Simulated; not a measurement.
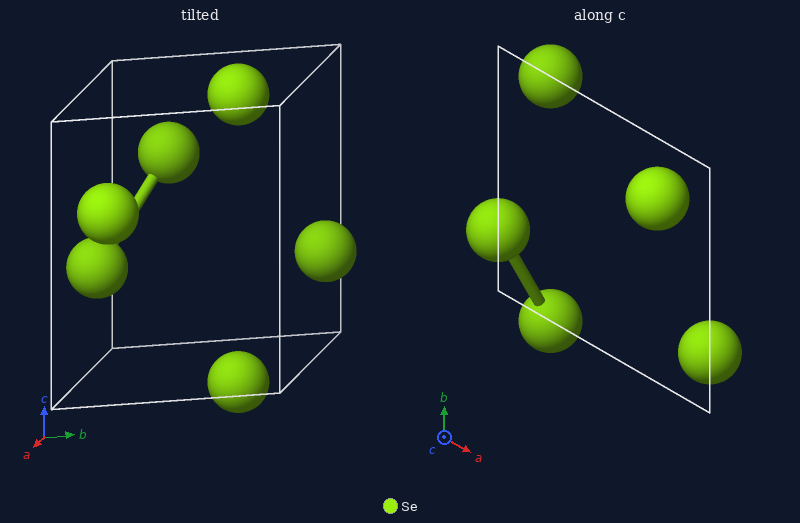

Figure: ball-and-stick view slightly off an axis and along the c axis. The conventional unit cell is outlined; an atom on or near a face, edge or corner is repeated at each equivalent position.

Se, space group P3_121 (No. 152), a = 4.07 Å, b = 4.07 Å, c = 5.13 Å, α = 90.00°, β = 90.00°, γ = 120.00°.

Computational set-up: unnamed code, DFT r2SCAN, scalar-relativistic, plane waves, PAW, a 500 eV plane-wave basis, a 12×12×8 grid in reciprocal space, Gaussian smearing of 0.02 eV, no spin polarisation.

### Classify it as metallic or gapped, with the value.

A semiconductor at this level, with a gap of 0.69 eV, indirect; the smallest direct gap is 0.76 eV.

### Under what pressure is the structure?

The computed pressure is 1.2 GPa (compressed: it would expand).

It goes back to a structure as deposited in the Crystallography Open Database. Earlier steps of the study, as a rule a relaxation of our own, may have changed the cell and positions, so they can lie some per cent off the listed ones. The program was used for an electronic-structure calculation on it.

A run of the r2SCAN single point behind this (3 atoms in its input) took 4.5 min on one thread of AMD EPYC 7R43 (Zen 3). The command was `dft run input.yaml --threads 1 --pin off --max-ram 2560MiB --backend cpu --events-out ev --progress --plain --runs-dir out`. The host was shared, so the time is rough. The program was a development build.
